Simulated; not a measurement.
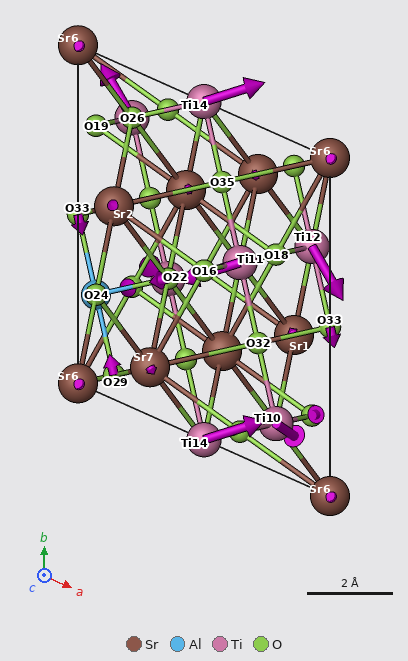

This is a relaxation of a defect cell of composition Sr₇Ti₆AlO₂₁. The starting structure is drawn; purple arrows show the displacements, 20 times their true length.

The picture is a ball-and-stick view of the cell of the calculation, seen along the c axis.

Theory: DFT PBEsol, scalar-relativistic, plane waves, PAW. Settings: plane-wave cutoff 420 eV; k-point mesh 3 × 3 × 3; occupations gaussian; smearing width 0.02 eV; collinear spin; atoms relaxed in a fixed cell; force threshold 0.03 eV/Å; at most 40 steps.

Q: Atoms of which element are displaced furthest, and by how much?

A: Titanium: up to 0.076 Å, against 0.026 Å for oxygen.

Q: What did the optimiser do to the structure, and how much energy did it gain?

A: Over 6 accepted moves (8 points after the start) the energy falls by 0.173 eV per cell of the calculation. The largest force component goes from 0.8 to 0.0011 eV/Å. The line search rejected the trial step at point 1 of the run, counted from 0. 1 step only repeated the SCF at the same geometry. The largest moves, 0.076 Å, are those of Ti atoms. By element the largest moves are Ti 0.076 Å, O 0.026 Å, Sr 0.011 Å. Al stays in place. The cell stays as it was. Some distances before and after: O–Ti 1.946 → 2.015 Å, Sr–Ti 3.370 → 3.434 Å, Sr–Ti 3.370 → 3.314 Å, O–Ti 1.946 → 1.901 Å. Bond angles that change, for instance: O–Ti–O 180.0° → 175.5°, O–Ti–O 180.0° → 176.1°, O–Ti–O 90.0° → 92.8°. The program noted that the starting moments weren't kept.

Limits of the set-up: the periodic images lie only 6.7 Å apart, so the values are limited by the cell's size.

A run of the PBEsol relaxation behind this (35 atoms in its input) took 1.7 min of wall time on 8 threads of Arm Neoverse V2, with a peak memory of 2.6 GiB. Command: `dft run input.yaml --threads 8 --pin off --max-ram 16384MiB --backend cpu --events-out ev --progress --plain --runs-dir out`. The host was shared, so the time is rough. The program was a development build.
